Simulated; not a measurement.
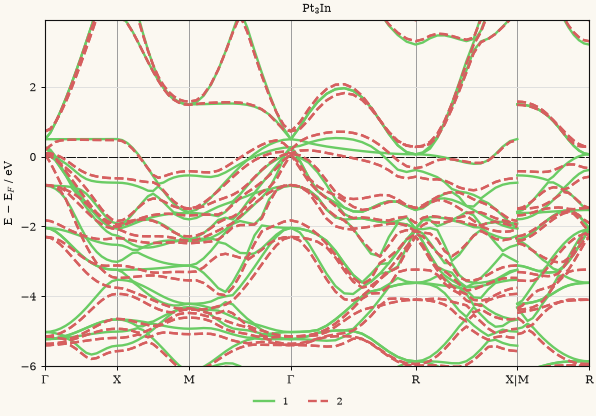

Band structures of Pt₃In, space group Pm-3m (No. 221), 4 atoms in the cell (cubic a = 3.988 Å), by two methods on the same cell. Each is counted from its own Fermi level.

Which curve is which? The methods: PBEsol+SOC, PBEsol.

Answer. 1 is PBEsol; 2 is PBEsol+SOC. PBEsol gives a metal and PBEsol+SOC gives a metal. Spin-orbit coupling splits levels that are degenerate without it.

Settings. PBEsol: built-in PAW, no spin polarisation, no spin-orbit coupling, 7×7×7 k mesh, 420 eV cutoff, Fermi-Dirac smearing of 0.05 eV. PBEsol+SOC: built-in PAW, spin-orbit coupling, no magnetisation, 7×7×7 k mesh, 420 eV cutoff, Fermi-Dirac smearing of 0.05 eV.

Bands are joined in order of energy. The PAW data sets were made with another functional.

Of two timed runs behind this (inputs of 4 atoms), the shorter needed 6.5 s of wall time and the longer 42 s, on 2 threads of AMD EPYC 7R43 (Zen 3) or Arm Neoverse V2. The hosts were shared with other jobs. The program was a development build.
